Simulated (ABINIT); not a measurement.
**Run report: AlRu, phonon calculation (part 1 of 2)**

AlRu (2 atoms in the cell), computed with Kohn-Sham DFT of a periodic cell, PBE with D3, unnamed-code PAW PBE default generated set, frozen core, no spin polarisation (ABINIT 10.8.3).

The structure derives from an entry of the Crystallography Open Database.

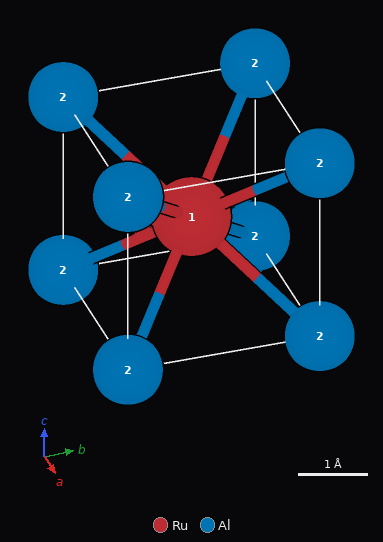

*The structure as given in the input (ball-and-stick view of the cell of the calculation, seen at an oblique angle; atoms are numbered from 1 in the order of the input). An atom can appear more than once, as a periodic image.*

Results in brief:

```tsv
quantity	value
outcome	converged
space group (tolerance 0.01 Å)	Pm-3m (221)
electrons treated	19
free energy	−2662.9512 eV
Fermi energy	9.839 eV
gap on the k-point mesh	none (metallic)
pressure	−0.17 GPa
largest force (length of the vector)	under 0.001 eV/Å
hardware	1 thread of Arm Neoverse V1, 24 GiB of memory available, shared host
```

Notes:

Settings noted for this run: nline set to 3; diemix set to 0.5.

The input:
```
# Datasets
ndtset 2

# Pseudopotentials
pp_dirpath "./"
pseudos "Ru.GGA_PBE-dft.xml, Al.GGA_PBE-dft.xml"

# Structure
acell 5.6179649629 5.6179649629 5.6179649629
rprim
     1.0000000000     0.0000000000     0.0000000000
     0.0000000000     1.0000000000     0.0000000000
     0.0000000000     0.0000000000     1.0000000000
ntypat 2
znucl 44 13
natom 2
typat 1 2
chkprim 0
chksymtnons 0
tolsym 1.0e-6
xred
            1/2            1/2            1/2
            0.0            0.0            0.0

# Plane-wave basis
ecut 15.4
pawecutdg 30.8
pawxcdev 0
pawovlp 30
ecutsm 0.5

# k points
ngkpt 12 12 12
nshiftk 1
shiftk 0.0 0.0 0.0

# Exchange and correlation
ixc 11
vdw_xc 6

# Bands and occupations
nband 18
occopt 6
tsmear 0.1 eV

# SCF cycle
nstep 80
diemix 0.5
nline 3

# Output
prteig 0
prtebands 0
prtwf 0
prtden 0
prtpot 0

# Dataset 1: ground state
kptopt1 1
tolvrs1 1.0e-11
prtwf1 1
tolwfr1 1.0e-14
nbdbuf1 4
nline1 6

# Dataset 2: response at q = 0 to atomic displacements
rfphon2 1
rfatpol2 1 2
rfdir2 1 1 1
getwfk2 1
kptopt2 2
nqpt2 1
qpt2 0.0 0.0 0.0
tolvrs2 1.0e-7
```

File mrgddb.in:
```
merged_DDB
AlRu
2
runo_DS1_DDB
runo_DS2_DDB
```

File anaddb.abi:
```
ddb_filepath "merged_DDB"
output_file "anaddb.abo"
outdata_prefix "ana"
asr 2
chneut 0
dipdip 0
dieflag 0
enunit 0
eivec 1
nph1l 1
qph1l 0.0 0.0 0.0 1.0
```

Launch command:
```bash
abinit run.abi > log 2>&1
mrgddb < mrgddb.in > mrgddb.log 2>&1
anaddb anaddb.abi > anaddb.log 2>&1
```

The program's output:
```
.Version 10.8.3 of ABINIT
 DATASET    1 : space group Pm -3 m (#221); Bravais cP (primitive cubic)
================================================================================
 Values of the parameters that define the memory need for DATASET  1.
     intxc =       0    ionmov =       0      iscf =      17    lmnmax =      26
     lnmax =       8     mgfft =      20  mpssoang =       4    mqgrid =    3001
     natom =       2  nloc_mem =       2    nspden =       1   nspinor =       1
    nsppol =       1      nsym =      48    n1xccc =       1    ntypat =       2
    occopt =       6   xclevel =       2
       mpw =         524          nfft =        8000          nkpt =          84
 PAW method is used; the additional fine FFT grid is defined by:
   mgfftf=        30    nfftf =     27000
================================================================================
================================================================================

 DATASET    2 : space group Pm -3 m (#221); Bravais cP (primitive cubic)
================================================================================
 Values of the parameters that define the memory need for DATASET  2 (RF).
     intxc =       0      iscf =       7    lmnmax =      26     lnmax =       8
     mgfft =      20  mpssoang =       4    mqgrid =    3001     natom =       2
  nloc_mem =       2    nspden =       1   nspinor =       1    nsppol =       1
      nsym =      48    n1xccc =       1    ntypat =       2    occopt =       6
   xclevel =       2
      nfft =        8000          nkpt =         868
================================================================================
================================================================================

--------------------------------------------------------------------------------
------------- Echo of variables that govern the present computation ------------
--------------------------------------------------------------------------------
 -outvars: echo values of preprocessed input variables --------
            acell      5.6179649629E+00  5.6179649629E+00  5.6179649629E+00 Bohr
              amu      1.01070000E+02  2.69815390E+01
          chkprim           0
      chksymtnons           0
           diemix      5.00000000E-01
             ecut      1.54000000E+01 Hartree
           ecutsm      5.00000000E-01 Hartree
           getwfk1          0
           getwfk2          1
             iscf1         17
             iscf2          7
                       outvar_i_n : Printing only first  50 k-points.
              ixc          11
           jdtset        1    2
                       outvar_i_n : Printing only first  50 k-points.
           kptopt1          1
           kptopt2          2
         kptrlatt       12    0    0      0   12    0      0    0   12
          kptrlen      6.74155796E+01
            natom           2
            nband1         18
            nband2         18
           nbdbuf1          4
           nbdbuf2          2
           ndtset           2
            ngfft          20      20      20
          ngfftdg          30      30      30
             nkpt1         84
             nkpt2        868
            nline1          6
            nline2          3
             nqpt1          0
             nqpt2          1
            nstep          80
             nsym          48
           ntypat           2
                       prtocc : prtvol=0, do not print more k-points.
                       prtocc : prtvol=0, do not print more k-points.
           occopt           6
        optdriver1          0
        optdriver2          1
        pawecutdg      3.08000000E+01 Hartree
          pawovlp      3.0000000000E+01
         pawxcdev           0
           prtden           0
        prtebands           0
           prteig           0
            prtwf1          1
            prtwf2          0
           rfphon1          0
           rfphon2          1
          spgroup         221
           tolsym      1.00000000E-06
           tolvrs1     1.00000000E-11
           tolvrs2     1.00000000E-07
           tolwfr1     1.00000000E-14
           tolwfr2     0.00000000E+00
           tsmear      3.67493222E-03 Hartree
            typat      1  2
           useylm           1
           vdw_xc           6
                       outvars : Printing only first  50 k-points.
           xangst      1.4864495140E+00  1.4864495140E+00  1.4864495140E+00
                       0.0000000000E+00  0.0000000000E+00  0.0000000000E+00
            xcart      2.8089824815E+00  2.8089824815E+00  2.8089824815E+00
                       0.0000000000E+00  0.0000000000E+00  0.0000000000E+00
             xred      5.0000000000E-01  5.0000000000E-01  5.0000000000E-01
                       0.0000000000E+00  0.0000000000E+00  0.0000000000E+00
            znucl       44.00000   13.00000

================================================================================

 chkinp: Checking input parameters for consistency, jdtset=   1.

 chkinp: Checking input parameters for consistency, jdtset=   2.

================================================================================
== DATASET  1 ==================================================================

--- !DatasetInfo
iteration_state: {dtset: 1, }
dimensions: {natom: 2, nkpt: 84, mband: 18, nsppol: 1, nspinor: 1, nspden: 1, mpw: 524, }
cutoff_energies: {ecut:  15.4, pawecutdg:  30.8, }
electrons: {nelect:   1.90000000E+01, charge:   0.00000000E+00, occopt:   6.00000000E+00, tsmear:   3.67493222E-03, }
meta: {optdriver: 0, ionmov: 0, optcell: 0, iscf: 17, paral_kgb: 0, }
...

 Exchange-correlation functional for the present dataset will be:
  GGA: Perdew-Burke-Ernzerhof functional - ixc=11
  J.P.Perdew, K.Burke, M.Ernzerhof, PRL 77, 3865 (1996)

 Real(R)+Recip(G) space primitive vectors, cartesian coordinates (Bohr,Bohr^-1):
 R(1)=  5.6179650  0.0000000  0.0000000  G(1)=  0.1780004  0.0000000  0.0000000
 R(2)=  0.0000000  5.6179650  0.0000000  G(2)=  0.0000000  0.1780004  0.0000000
 R(3)=  0.0000000  0.0000000  5.6179650  G(3)=  0.0000000  0.0000000  0.1780004
 Unit cell volume ucvol=  1.7731157E+02 bohr^3
 Angles (23,13,12)=  9.00000000E+01  9.00000000E+01  9.00000000E+01 degrees

 Coarse grid specifications (used for wave-functions):

 getcut: wavevector=  0.0000  0.0000  0.0000  ngfft=  20  20  20
         ecut(hartree)=     15.400   => boxcut(ratio)=   2.01523

 Fine grid specifications (used for densities):

 getcut: wavevector=  0.0000  0.0000  0.0000  ngfft=  30  30  30
         ecut(hartree)=     30.800   => boxcut(ratio)=   2.13748

--- Pseudopotential description ------------------------------------------------
- pspini: atom type   1  psp file is ./Ru.GGA_PBE-dft.xml
 Pseudopotential format is: paw10
 basis_size (lnmax)=  8 (lmn_size= 26), orbitals=   0   0   0   1   1   2   2   3
 Spheres core radius: rc_sph= 2.63805767
 Shapefunction is NUMERIC type: directly read from atomic data file
 Radius for shape functions =  2.63805767
 Compensation charge density is not taken into account in XC energy/potential

- pspini: atom type   2  psp file is ./Al.GGA_PBE-dft.xml
 Pseudopotential format is: paw10
 basis_size (lnmax)=  5 (lmn_size= 13), orbitals=   0   0   1   1   2
 Spheres core radius: rc_sph= 2.63805767
 Shapefunction is NUMERIC type: directly read from atomic data file
 Radius for shape functions =  2.63805767
 Compensation charge density is not taken into account in XC energy/potential

   8.22088619E+02                                ecore*ucvol(ha*bohr**3)
--------------------------------------------------------------------------------

================================================================================

--- !BeginCycle
iteration_state: {dtset: 1, }
solver: {iscf: 17, nstep: 80, nline: 6, wfoptalg: 10, }
tolerances: {tolwfr: 1.00E-14, tolvrs: 1.00E-11, }
...

     iter   Etot(hartree)      deltaE(h)  residm     nres2
 ETOT  1  -97.419728398751    -9.742E+01 2.768E+00 7.417E+00
 ETOT  2  -97.867722507213    -4.480E-01 2.188E-04 1.477E+00
 ETOT  3  -97.862343559289     5.379E-03 5.640E-04 1.899E-01
 ETOT  4  -97.861701621205     6.419E-04 3.572E-05 1.494E-02
 ETOT  5  -97.861656509774     4.511E-05 3.775E-06 9.351E-04
 ETOT  6  -97.861650244758     6.265E-06 4.232E-07 2.473E-05
 ETOT  7  -97.861650204456     4.030E-08 7.376E-09 3.692E-06
 ETOT  8  -97.861650189485     1.497E-08 3.668E-10 5.702E-08
 ETOT  9  -97.861650189899    -4.134E-10 8.246E-13 2.796E-08
 ETOT 10  -97.861650189949    -5.004E-11 1.153E-12 3.215E-09
 ETOT 11  -97.861650189968    -1.913E-11 3.051E-14 8.618E-10
 ETOT 12  -97.861650189971    -2.643E-12 1.239E-13 3.446E-11
 ETOT 13  -97.861650189972    -1.194E-12 9.964E-15 7.645E-12

 At SCF step   13  max residual=  9.96E-15 < tolwfr=  1.00E-14 AND nres2   =  7.64E-12 < tolvrs=  1.00E-11 =>converged.

 Cartesian components of stress tensor (hartree/bohr^3)
  sigma(1 1)=  5.83352665E-06  sigma(3 2)=  0.00000000E+00
  sigma(2 2)=  5.83352665E-06  sigma(3 1)=  0.00000000E+00
  sigma(3 3)=  5.83352665E-06  sigma(2 1)=  0.00000000E+00

--- !ResultsGS
iteration_state: {dtset: 1, }
comment   : Summary of ground state results
lattice_vectors:
- [  5.6179650,   0.0000000,   0.0000000, ]
- [  0.0000000,   5.6179650,   0.0000000, ]
- [  0.0000000,   0.0000000,   5.6179650, ]
lattice_lengths: [   5.61796,    5.61796,    5.61796, ]
lattice_angles: [ 90.000,  90.000,  90.000, ] # degrees, (23, 13, 12)
lattice_volume:   1.7731157E+02
convergence: {deltae: -1.194E-12, res2:  7.645E-12, residm:  9.964E-15, diffor: null, }
etotal    :  -9.78616502E+01
entropy   :   0.00000000E+00
fermie    :   3.61583898E-01
cartesian_stress_tensor: # hartree/bohr^3
- [  5.83352665E-06,   0.00000000E+00,   0.00000000E+00, ]
- [  0.00000000E+00,   5.83352665E-06,   0.00000000E+00, ]
- [  0.00000000E+00,   0.00000000E+00,   5.83352665E-06, ]
pressure_GPa:  -1.7163E-01
xred      :
- [  5.0000E-01,   5.0000E-01,   5.0000E-01, Ru]
- [  0.0000E+00,   0.0000E+00,   0.0000E+00, Al]
cartesian_forces: # hartree/bohr
- [ -0.00000000E+00,  -0.00000000E+00,  -0.00000000E+00, ]
- [ -0.00000000E+00,  -0.00000000E+00,  -0.00000000E+00, ]
force_length_stats: {min:   0.00000000E+00, max:   0.00000000E+00, mean:   0.00000000E+00, }
...

 Integrated electronic density in atomic spheres:
 ------------------------------------------------
 Atom  Sphere_radius  Integrated_density
    1        2.63806         15.43720290
    2        2.63806          2.74966012

================================================================================

 ----iterations are completed or convergence reached----

 Mean square residual over all n,k,spin=   32.131E-16; max=  99.641E-16
 reduced coordinates (array xred) for    2 atoms
       0.500000000000      0.500000000000      0.500000000000
       0.000000000000      0.000000000000      0.000000000000
 rms dE/dt=  0.0000E+00; max dE/dt=  0.0000E+00; dE/dt below (all hartree)
    1       0.000000000000      0.000000000000      0.000000000000
    2       0.000000000000      0.000000000000      0.000000000000

 cartesian coordinates (angstrom) at end:
    1      1.48644951400067     1.48644951400067     1.48644951400067
    2      0.00000000000000     0.00000000000000     0.00000000000000

 cartesian forces (hartree/bohr) at end:
    1     -0.00000000000000    -0.00000000000000    -0.00000000000000
    2     -0.00000000000000    -0.00000000000000    -0.00000000000000
 frms,max,avg= 0.0000000E+00 0.0000000E+00   0.000E+00  0.000E+00  0.000E+00 h/b

 cartesian forces (eV/Angstrom) at end:
    1     -0.00000000000000    -0.00000000000000    -0.00000000000000
    2     -0.00000000000000    -0.00000000000000    -0.00000000000000
 frms,max,avg= 0.0000000E+00 0.0000000E+00   0.000E+00  0.000E+00  0.000E+00 e/A
 length scales=  5.617964962900  5.617964962900  5.617964962900 bohr
              =  2.972899028001  2.972899028001  2.972899028001 angstroms
 Fermi (or HOMO) energy (hartree) =   0.36158   Average Vxc (hartree)=  -0.45782
 Eigenvalues (hartree) for nkpt=  84  k points:
 kpt#   1, nband= 18, wtk=  0.00058, kpt=  0.0000  0.0000  0.0000 (reduced coord)
  -2.27696   -1.17264   -1.17264   -1.17264    0.00277    0.22699    0.22699    0.36854
   0.36854    0.36854    0.58871    0.58871    0.58871    0.76759    0.76759    0.93065
   1.08610    1.08610
      occupation numbers for kpt#   1
   2.00000    2.00000    2.00000    2.00000    2.00000    2.00000    2.00000   -0.02221
  -0.02221   -0.02221    0.00000    0.00000    0.00000    0.00000    0.00000    0.00000
   0.00000    0.00000
 prteigrs : prtvol=0 or 1, do not print more k-points.
```
